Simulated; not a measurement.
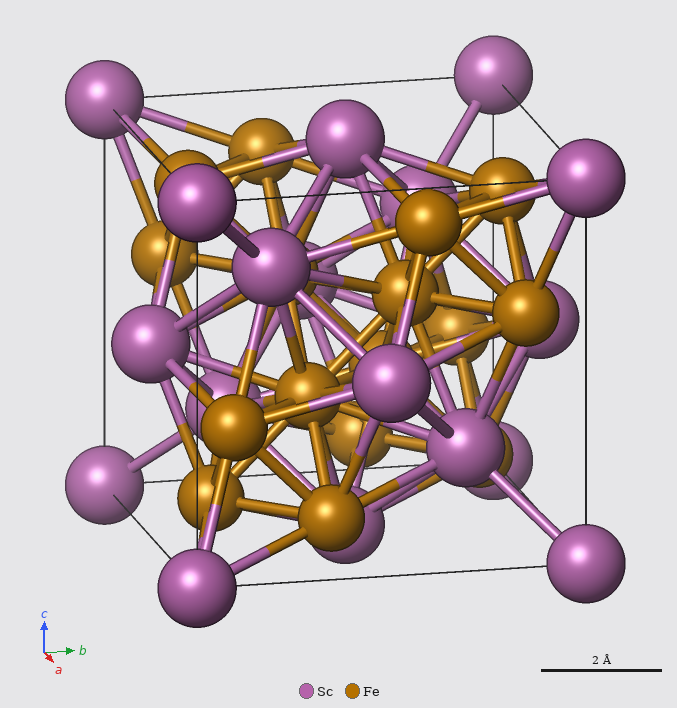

An orthographic ball-and-stick view of the structure, slightly off an axis. Lines trace the edges of the conventional unit cell.

Lattice: a = 6.665 Å, b = 6.665 Å, c = 6.665 Å, α = 90.00°, β = 90.00°, γ = 90.00°.

Sticks mark Fe–Fe up to 2.64 Å, Fe–Sc up to 3.09 Å, Sc–Sc up to 3.16 Å (cut-off distances).

The composition is ScFe₂.

Lattice type?

Face-centred cubic.

Determine the space group.

Fd-3m (No. 227), with Sc on 8a and Fe on 16d.

Name the structure type.

Cubic Laves phase (C15, MgCu₂ type).

Provenance: a structure based on an entry of the Crystallography Open Database. The cell was then strained or its atoms displaced on purpose. It was run through an electronic-structure code as a DFT input.

At this level of theory the cell isn't at rest (compressed, at 23 GPa), so its distances can differ from those at equilibrium, the more so the softer the solid.

Cost: the PBE single point behind this (6 atoms in its input) took 36 s on one thread (processor not recorded). The program was a development build.
